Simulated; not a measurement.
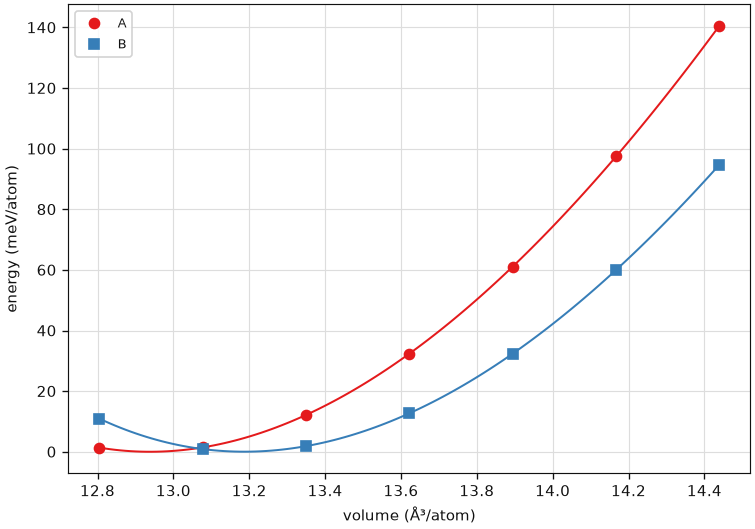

The figure compares two calculations of the energy against volume, each curve from its own zero. The first is for Ta₂N, space group P-3m1 (No. 164).

The cell holds 3 atoms.

Computed with an electronic-structure code: all-electron LAPW DFT, no spin polarisation; energies at scaled volumes of the given cell, shape and fractions fixed, counted from the fit's minimum, third-order Birch-Murnaghan fit. Level: PBEsol.

- k mesh: 10×10×6
- occupations: Fermi–Dirac
- smearing width: 0.05 eV
- potentials: all electron LAPW, scalar relativistic
- program settings: basis error eV/atom 0.002

In the second, the level changes from PBEsol to LDA.

Question: Which of A and B is the second calculation, and what did the change do?

Answer: A. The equilibrium volume falls from 13.19 to 12.94 Å³/atom (−1.9 %) and the bulk modulus rises from 300 to 314 GPa (+4.7 %).

For both, limits of the calculation: the atomic fractions, and in a volume scan the shape, are frozen while scaling, which makes layered, chain and framework solids too stiff.

V0 and the bulk modulus come from third-order Birch–Murnaghan fits.

Wall-clock times with 3 atoms in the input: PBEsol equation of state, 3.6 min; LDA equation of state, 3.6 min. They ran on 2 threads of Arm Neoverse V1. The times give a sense of scale, and aren't a controlled comparison. The hosts were shared, and the program was a development build.
